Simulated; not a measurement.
Band-structure calculation of SrVO₃

System: SrVO₃ (5 atoms in the cell).
Method: DFT PBEsol, scalar-relativistic, plane waves, PAW, spin-polarised.

The structure derives from an entry of the Crystallography Open Database.

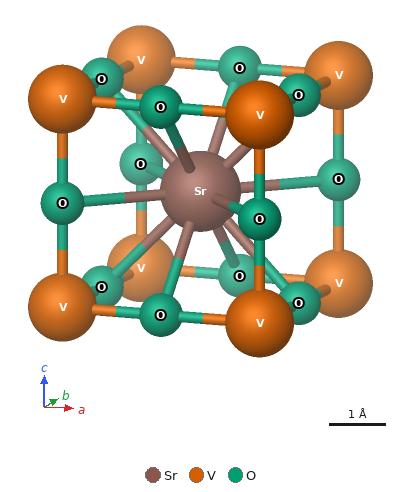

Fig. 1: The structure (ball-and-stick view of the cell of the calculation, seen slightly off an axis). An atom can appear more than once, as a periodic image.

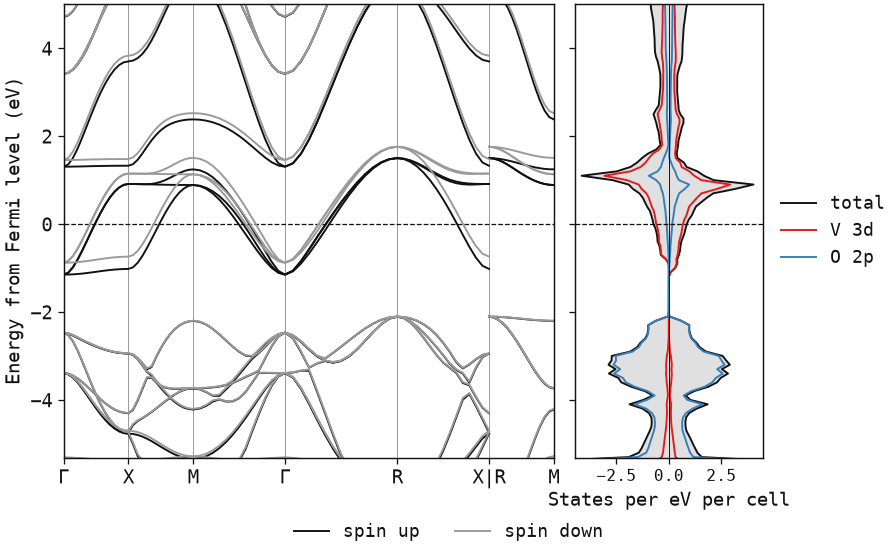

Fig. 2: Band structure along Γ–X–M–Γ–R–X|R–M and density of states (projected on Löwdin-orthogonalised atomic shells), with energies from the Fermi level. Bands cross the Fermi level: a metal at this level of theory.

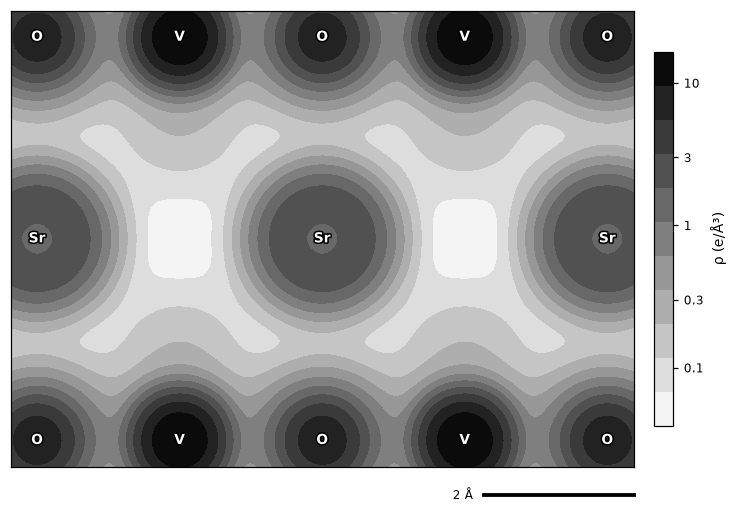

Fig. 3: Valence electron density on the (011̄) plane of the conventional cell. The section cuts through Sr, V and O sites. V–O (1.91 Å): ρ at the midpoint is about 0.77 e/Å³. Sr–O (2.69 Å): ρ is about 0.17 e/Å³ halfway. Away from the nuclei the density in this plane falls to 0.04 e/Å³ at its lowest. The plotted fields are those of the smooth pseudo-waves, so they aren't physical inside the PAW spheres.

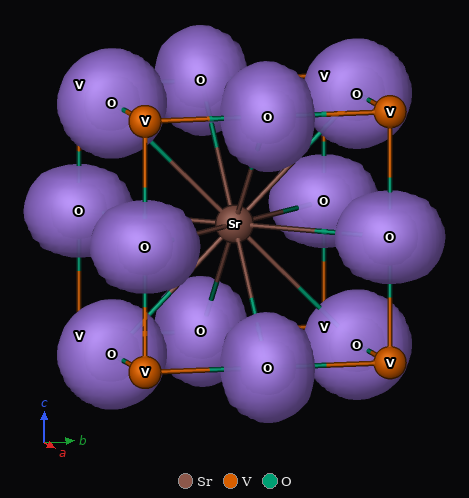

Fig. 4: Isosurface of the ELF at 0.75 (purple), seen slightly off an axis. Core shells and regions of very low density are left out. Sticks mark near contacts. The outline is the cell set on symmetry axes. Along the contacts the grid gives the following. V–O (1.91 Å): the ELF is about 0.20 at the midpoint; no shared pair; the contact is polar. Sr–O (2.69 Å): the ELF is about 0.05 at the midpoint; no shared pair; the contact is polar.

The input and output of the run follow.

## The input
```yaml
crystal:
  lattice:
    - [3.8103207711, 0.0, 0.0]
    - [0.0, 3.8103207711, 0.0]
    - [0.0, 0.0, 3.8103207711]
  atoms:
    - { symbol: Sr, position: [0.5, 0.5, 0.5] }
    - { symbol: V, position: [0.0, 0.0, 0.0], spin: 0.22 }
    - { symbol: O, position: [0.5, 0.0, 0.0] }
    - { symbol: O, position: [0.0, 0.5, 0.0] }
    - { symbol: O, position: [0.0, 0.0, 0.5] }
basis:
  ecutwfc: 420
kpoints:
  mp_grid: { grid: [10, 10, 10] }
  band_path:
    path:
      - [[0.0, 0.0, 0.0], [0.0, 0.5, 0.0], [0.5, 0.5, 0.0], [0.0, 0.0, 0.0], [0.5, 0.5, 0.5], [0.0, 0.5, 0.0]]
      - [[0.5, 0.5, 0.5], [0.5, 0.5, 0.0]]
    npoints: 14
hamiltonian:
  xc: pbesol
scf:
  occupations: { method: gaussian, width: 0.1 }
  n_extra_bands: 12
output:
  forces: true
  stress: true
  eigenvalues: true
  populations: true
  dos: { projected: true, de: 0.02, nscf_kmesh: { grid: [15, 15, 15] } }
  bader: true
  write_density: true
  write_potential: true
  elf: true
  volumetric_format: npy
magnetization:
  spin_polarized: true
checkpoint:
  read: start.run
  write: ck
  compress: false
  write_wavefunctions: false
  write_every: 100000
```

Command:
```bash
dft run input.yaml --threads 1 --pin off --max-ram 2560MiB --backend cpu --events-out ev --progress --plain --runs-dir out
```

## Log
```
Warning: checkpoint.read: spin seed differs: saved 28e0eabb3d00…, current a2a06dacf20c…; the loaded state replaces the seed-built initial guess (but the starting_ns of a DFT+U solve that opens without the state's occupation matrices), so the run may converge into the producing seed's basin, or, where the symmetry group that follows from this deck's starting moments and starting_ns does not hold the saved magnetisation, lose that magnetisation at its first build. Where atoms have moved since the state was saved, this difference can also decide whether moments are moved with them. A self-consistent run of this deck without the state starts from its starting moments and, under a DFT+U term, its starting_ns
scf.n_extra_bands = 12 over 21 filled bands (N_el = 41.0): the run solves 33 bands
Engine: dft, aarch64-unknown-linux-gnu
Pseudopotentials: kind: paw
Pseudopotential: Sr, paw, valence charge 10, recommended cutoff 420 eV (normal), Sr.paw
Pseudopotential: V, paw, valence charge 13, recommended cutoff 420 eV (normal), V.paw
Pseudopotential: O, paw, valence charge 6, recommended cutoff 420 eV (normal), O.paw
Functional definition: PBEsol
  exchange = pbesol_x
  correlation = pbesol_c
Crystal: 5 atoms, lattice volume = 55.320 Å³
Basis set: ecut = 420 eV, 1045 PW (Γ), exchange–correlation on 54×54×54 points (8 copies of the dense FFT grid, shifted against one another)
Bands: 33, of which v1, the nominal top of the filled ones, is band 21 counted from 1 (20 counted from 0)
Symmetry: 48 space group operations
Space group: Pm-3m (ITA 221), of the structure as read, at distance tolerance 3.8e-5 Å
Magnetic group: BNS 221.92 (UNI 1594), of the structure as read, at distance tolerance 3.8e-5 Å
k-points: 56 of 1000
Non-local potential: Sr, projectors of the file, l = 0: 3, l = 1: 2, l = 2: 2
Non-local potential: V, projectors of the file, l = 0: 3, l = 1: 2, l = 2: 3, l = 3: 1
Non-local potential: O, projectors of the file, l = 0: 2, l = 1: 2, l = 2: 1
PAW form: soft (Blöchl's): semilocal exchange-correlation on the pseudo side does not see the compensation charge
PAW frozen core: Sr, regenerated for the run's functional, and the local potential with it (the file was generated under x = pbe(κ = 0.804, μ = 0.2195149727645171), c = pbe(β = 0.06672455060314922))
PAW frozen core: V, regenerated for the run's functional, and the local potential with it (the file was generated under x = pbe(κ = 0.804, μ = 0.2195149727645171), c = pbe(β = 0.06672455060314922))
PAW frozen core: O, regenerated for the run's functional, and the local potential with it (the file was generated under x = pbe(κ = 0.804, μ = 0.2195149727645171), c = pbe(β = 0.06672455060314922))
PAW one-centre angular grid: Sr, 110 points (default); XC on 64 Gauss nodes
PAW one-centre angular grid: V, 590 points (default); XC on 64 Gauss nodes
PAW one-centre angular grid: O, 110 points (default); XC on 64 Gauss nodes
Initial density: read from a saved state, or passed on in memory by an earlier SCF of this step, an earlier step, the calling program or the single point that the run made first
Stability of the state it starts from, as read at its close in the collinear treatment: not read negative (Ritz values of 1 − χ₀K, real part plus size of imaginary part, from 0.92 to 4.9, by its mixing steps under the symmetry group of the SCF that read it); its run was given moments
Starting moments: Σ|m| = 0.22 μB on 1 of 5 sites; this step starts from the density that it was given
Initial wavefunctions: pseudopotential atomic-orbital guess
Functional: x = pbesol(κ = 0.804, μ = 0.12345679012345678), c = pbesol(β = 0.046)
iter 1 solved again at ethr=1.16e-5 eV; its pass at ethr=3.10e-3 eV (dr2=4.76e-3 eV) is discarded
SCF iter   1: F=—  HF=-8066.710419 eV  |F-HF|=—  |Δ(HF+E_count)|=         —  Δρ=3.58e-6 (↑3.58e-6 ↓3.46e-6)  dr2=2.42e-8  dr2_m=6.70e-12  M=0.271 μB ∫|m|=0.280 μB  β_m=0.30  ethr=1.16e-5  ⟨swp⟩=2.6  Hψ=25276  notcnv=0
eigensolver tolerance schedule: the retry pair's looser diagonalisation over-reported the residual by 196834.02 of it (diagonalisation noise at an unbounded share of the residual, at the tolerance the schedule requests for it); recorded, not acted on — ethr = c·dr2/N_el stays at c = 1.0e-1
preconditioner: auto → Kerker (q_TF=auto, 2.595 Å⁻¹)  [metal: Δε(μ)=0.013 eV  Ē_g=15.712 eV  σ=0.100 eV  W_gap=0.08  n_scr=18 (ndim 8)  ℏωp=27.8 eV  f_vac=0.000  D(μ)=1.69/eV (n_scr^D=18)]
spin=Collinear: Kerker preconditioning applied to the charge; magnetization (m = ρ↑ − ρ↓) channel mixes plain (no charge-response kernel on spin).
SCF iter   2: F=—  HF=-8066.710429 eV  |F-HF|=—  |Δ(HF+E_count)|=   1.09e-5  Δρ=1.57e-6 (↑1.57e-6 ↓1.53e-6)  dr2=3.58e-9  dr2_m=1.06e-12  M=0.271 μB ∫|m|=0.280 μB  β_m=0.26  ethr=5.90e-11  ⟨swp⟩=14.9  Hψ=31266  notcnv=0
SCF iter   3: F=-8066.710429 eV  HF=-8066.710429 eV  |F-HF|=1.52e-9  |Δ(HF+E_count)|=  6.39e-10  Δρ=1.08e-6 (↑1.08e-6 ↓1.05e-6)  dr2=1.81e-9  dr2_m=4.67e-13  M=0.271 μB ∫|m|=0.280 μB  ethr=8.73e-12  ⟨swp⟩=5.0  Hψ=15448  notcnv=0
SCF 1 converged in 3 iterations: F = -8066.710429 eV  dr2 = 1.81e-9
  greatest PAW one-centre occupation: 1.000 electrons in one spin orbital (limit 2), on the V atom at site 1 (counted from 0), in its partial waves of l = 0
NSCF: frozen V_eff on 86 k-points
NSCF: frozen V_eff on 120 k-points
SCF converged after 3 iterations
Magnetization: 0.2714 μB (20.6357 up, 20.3643 down)
Absolute magnetization: 0.2805 μB (∫|ρ↑−ρ↓|, with the PAW one-centre terms)
Spin contamination: 0.0009 ħ² per cell (⟨S²⟩ above its minimum at these occupations)
Per-site moments (μB) at R_I (Å): [(0.0004276191119224565, 1.1114002579930655), (0.19929402065994994, 0.785878659039375), (0.0006862495780169672, 0.785878659039375), (0.0006862495780170081, 0.785878659039375), (0.0006862495780168611, 0.785878659039375)]
Free energy (F): -8066.710429 eV
Harris-Foulkes:  -8066.710429 eV  (|F-HF|=1.52e-9)
Internal energy: -8066.701983 eV  (E = F + TS)
E sigma→0 (E₀):  -8066.706206 eV
Entropy (-TS):   -0.008447 eV (-1.689 meV/atom)
Fermi energy:    12.803303 eV
--- Per-component energies (eV) ---
  E_band       = -209.742150
  E_kinetic    = 1110.350032
  E_local      = -2602.680238  (includes V_loc(G=0)·N_el)
  E_nonlocal   = 299.175836
  E_hartree    = 967.695351
  E_xc         = -523.037833
  E_vxc        = -611.407250  (∫ρ·V_xc dr)
  E_paw        = -4184.594281  (= ΣΔE_a)
  E_vpaw       = -340.581364  (= ΣTr[D̂ρ^β])
  E_aug_tail   = 0.007633  (compensation charges beyond the density's cutoff)
  E_ewald      = -3134.008373
  E_core_change = 0.389890  (= ΣΔE_core)
  E_smearing   = -0.008447  (= −TS)
  E_closure    = 0.000000  (closes the sum)
  Σ components = -8066.710429   (vs F -8066.710429, Δ=0.00e0)
--- Forces (eV/Å), atoms counted from 1 ---
  atom   1  Sr    -0.00000000    -0.00000000     0.00000000
  atom   2  V      0.00000000    -0.00000000    -0.00000000
  atom   3  O      0.00000000    -0.00000000    -0.00000000
  atom   4  O     -0.00000000     0.00000000     0.00000000
  atom   5  O      0.00000000    -0.00000000     0.00000000
  max |Σ_I F_I| component: 1.05e-28 eV/Å
--- Stress (GPa, compression-positive) ---
       -0.002480      -0.000000      -0.000000
       -0.000000      -0.002480       0.000000
       -0.000000       0.000000      -0.002480
  P = ⅓ Tr σ = -0.0025 GPa (-0.025 kbar)
--- Band table (eV; the first three rows and the last of 112) ---
  k-point 0 ↑: bands = ["-52.8799", "-26.8429", "-26.8429", "-26.8429", "-21.5519", "-7.0670", "-5.8360", "-5.8360", "-3.6038", "-3.6038", "-3.6038", "7.4714", "7.4714", "7.4714", "9.4123", "9.4123", "9.4123", "10.3320", "10.3320", "10.3320", "11.6541", "11.6541", "11.6541", "14.1092", "14.1092", "16.2203", "16.2203", "17.5182", "19.3577", "19.3577", "19.3577", "26.2847", "28.3919"]
  k-point 1 ↑: bands = ["-52.8799", "-26.8467", "-26.8427", "-26.8427", "-21.5482", "-7.0680", "-5.8541", "-5.8312", "-3.5970", "-3.5970", "-3.5259", "7.3179", "7.4620", "7.4620", "9.2320", "9.2320", "9.3081", "9.9782", "10.2296", "10.2296", "11.6660", "11.9524", "11.9524", "14.1128", "14.4679", "16.4013", "16.4198", "17.7656", "19.3340", "19.4819", "19.4819", "26.2889", "28.3658"]
  k-point 2 ↑: bands = ["-52.8797", "-26.8565", "-26.8422", "-26.8422", "-21.5386", "-7.0935", "-5.8570", "-5.8187", "-3.5791", "-3.5791", "-3.3401", "6.9176", "7.4394", "7.4394", "8.8311", "8.8311", "9.0576", "9.2714", "10.0824", "10.0824", "11.6978", "12.5484", "12.5484", "14.1200", "15.1935", "16.9078", "16.9378", "18.4506", "19.2711", "19.8108", "19.8108", "26.2016", "28.1876"]
  k-point 55 ↓: bands = ["-52.6161", "-26.6213", "-26.6213", "-26.6213", "-21.4596", "-5.5945", "-5.5945", "-5.5945", "-3.9650", "-3.9650", "-3.9650", "5.4176", "6.1201", "6.1201", "6.7557", "6.7557", "6.7557", "10.7014", "10.7014", "10.7014", "14.5624", "14.5624", "14.5624", "18.0113", "18.0113", "18.0113", "18.5585", "18.5585", "20.9812", "20.9812", "21.5746", "25.6938", "25.6938"]
--- Löwdin populations: 5 sites ---
  site symbol       q [e]    m [muB]
     0     Sr      8.2563     0.0001
     1      V     11.8729     0.2687
     2      O      6.8442    -0.0003
     3      O      6.8442    -0.0003
     4      O      6.8442    -0.0003
  spilling = 0.008250 (of n_electrons = 41.000000)
--- Bader charges: 5 sites ---
  site symbol  charge [e]  shift [e]    m [muB]
     0     Sr      1.5743     0.0000     0.0013
     1      V      2.0486     0.0037     0.2438
     2      O     -1.2076     0.0012     0.0087
     3      O     -1.2076     0.0012     0.0087
     4      O     -1.2076     0.0012     0.0087
  estimated error of the sums over rays = 6.0e-4 e
```

## File bader_charges.tsv
```
# site	symbol	x_ang	y_ang	z_ang	partial_charge_e	electrons	volume_ang3	relative_density_drop	shared_charge_e	partial_wave_shift_e	spin_moment_mub
# quadrature_error_electrons = 6.0e-4
0	Sr	1.9052	1.9052	1.9052	1.57430	36.42570	14.75	-	1.57430	0.00000	0.00133
1	V	0.0000	0.0000	0.0000	2.04863	20.95137	6.74	-	2.04863	0.00375	0.24378
2	O	1.9052	0.0000	0.0000	-1.20764	9.20764	11.28	-	-1.20764	0.00125	0.00875
3	O	0.0000	1.9052	0.0000	-1.20764	9.20764	11.28	-	-1.20764	0.00125	0.00875
4	O	0.0000	0.0000	1.9052	-1.20764	9.20764	11.28	-	-1.20764	0.00125	0.00875
```

## File populations.tsv
```
# site	symbol	l	j	q_up	q_dn
# orbitals = lowdin
# n_electrons = 41.000000
# spilling = 0.008250
0	Sr	0_4S	-	0.976331	0.976266
0	Sr	0_5S	-	0.165323	0.165311
0	Sr	1_4P	-	2.986508	2.986514
1	V	0_3S	-	0.991915	0.991938
1	V	0_4S	-	0.217166	0.215902
1	V	1_3P	-	2.993740	2.993817
1	V	2_3D	-	1.867984	1.600459
2	O	0_2S	-	0.894309	0.894478
2	O	1_2P	-	2.527640	2.527768
3	O	0_2S	-	0.894309	0.894478
3	O	1_2P	-	2.527640	2.527768
4	O	0_2S	-	0.894309	0.894478
4	O	1_2P	-	2.527640	2.527768
```

## Key numbers

- outcome: converged
- space group (tolerance 0.01 Å): Pm-3m (221)
- electrons treated: 41
- free energy: −8066.7104 eV
- Fermi energy: 12.803 eV
- gap on the k-point mesh: none (metallic)
- net moment of the cell: 0.27 μB
- integrated absolute moment: 0.28 μB
- pressure: 0.00 GPa
- largest force (length of the vector): under 0.001 eV/Å
- hardware: 1 thread of Arm Neoverse V1, 24 GiB of memory available, shared host
- wall time: 75 s
- peak memory: 0.44 GiB

The program warns: no lower state was ruled out.
